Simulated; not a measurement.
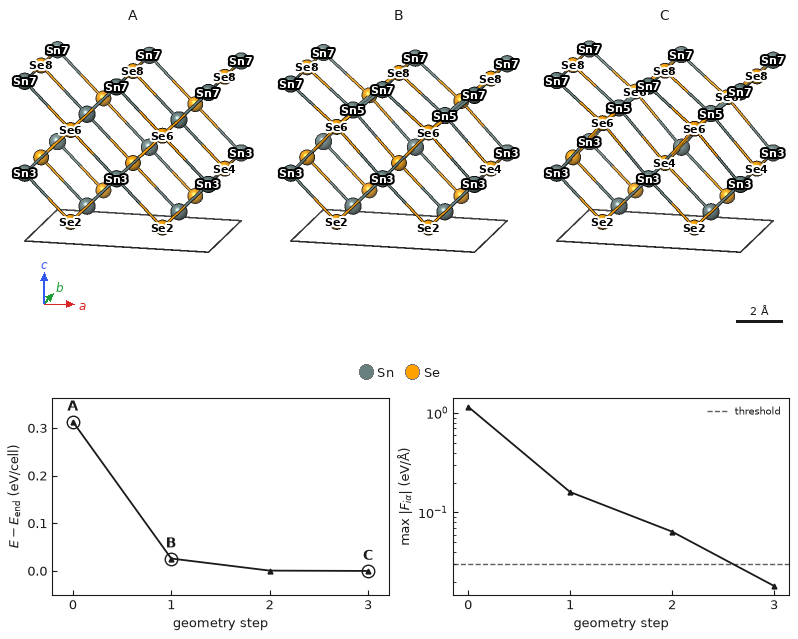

Frames of a constrained relaxation of a slab of composition SnSe (cut from the Fm-3m phase), marked on the history of the run. Style: ball-and-stick. Shown: the 2 × 1 repeat of the cell, outlined in the plane, without the vacuum, slightly off an axis.

Case: clean slab, lower half held. The slab is the (1 1 0) face of SnSe. 4 atoms are held fixed.

These are results of an electronic-structure code, DFT PBEsol, scalar-relativistic, plane waves, PAW, not measurements. Set-up: plane-wave cutoff 420 eV; k-point mesh 6 × 5 × 1; occupations gaussian; smearing width 0.05 eV; no spin polarisation; dipole correction; atoms relaxed in a fixed cell; force threshold 0.03 eV/Å; at most 70 steps.

What happens along the run?

Answer. Over 3 geometry steps the energy falls by 0.313 eV per cell of the calculation. The largest force component left free by the constraints goes from 1.2 to 0.018 eV/Å. The atom that moves furthest is a Se atom (0.31 Å along the normal (+c)). By element the largest moves are Se 0.31 Å, Sn 0.29 Å. The lattice vectors keep their values. Some distances before and after: Se–Sn 2.973 → 3.203 Å, Se–Sn 2.973 → 2.782 Å. Bond angles that change, for instance: Sn–Se–Sn 90.0° → 98.2°, Sn–Se–Sn 180.0° → 171.9°, Sn–Se–Sn 90.0° → 82.0°. The run took 31 s on 4 threads of Intel(R) Xeon(R) 6975P-C (Granite Rapids), on a shared host, peak memory 1.4 GiB. From step 0 to 1: a Sn atom moves most (0.19 Å), energy −0.287 eV per cell of the calculation. From step 1 to 3: a Se atom moves most (0.17 Å), energy −26.1 meV per cell of the calculation.

```json
{"step": "0", "E − E(0), meV/atom": "0.00", "largest force component, eV/Å": "1.1562"}
{"step": "1", "E − E(0), meV/atom": "-35.93", "largest force component, eV/Å": "0.1606"}
{"step": "2", "E − E(0), meV/atom": "-39.10", "largest force component, eV/Å": "0.0642"}
{"step": "3", "E − E(0), meV/atom": "-39.19", "largest force component, eV/Å": "0.0183"}
```
